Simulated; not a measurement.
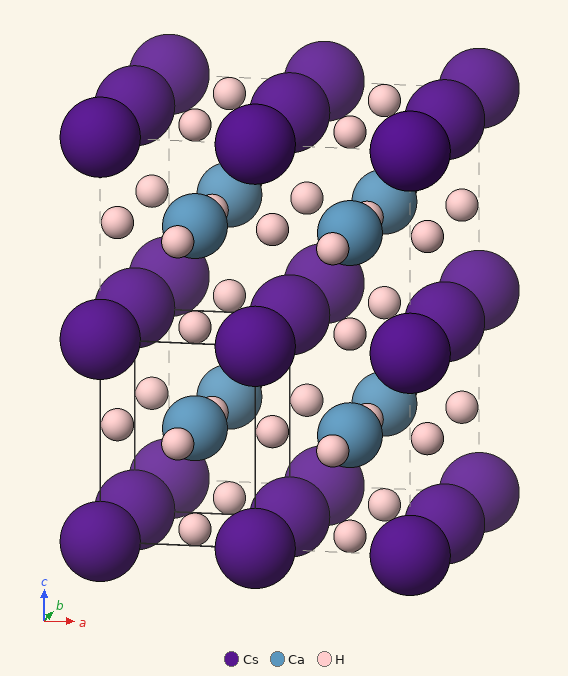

Drawn in the spheres-only manner and seen slightly off an axis. The solid box is one conventional unit cell, and 2×2×2 cells are shown.

CsCaH3, space group P4/mmm (No. 123), a = 4.23 Å, b = 4.23 Å, c = 5.50 Å, α = 90.00°, β = 90.00°, γ = 90.00°.

Theory: DFT LDA, scalar-relativistic, plane waves, PAW. Numerical settings: a plane-wave cutoff of 420 eV, a 6×6×6 sampling of the Brillouin zone, Gaussian smearing of 0.05 eV, no spin polarisation.

Question: What does the calculation say: metal or gapped?

Answer: A semiconductor at this level, with a gap of 2.22 eV on the k-mesh (the true edges may lie between mesh points, so the gap can be somewhat smaller).

Question: How far is the cell from zero pressure?

Answer: The computed pressure is -0.4 GPa (stretched: it would shrink). The stress isn't hydrostatic: its largest component is 5.8 GPa in size.

The starting point was a structure listed in the Materials Project. The cell was then strained or its atoms displaced on purpose. It went into a calculation with the program.

Time and hardware: the LDA single point behind this (5 atoms in its input) took 3.5 s on one thread (processor not recorded). The program was a development build.
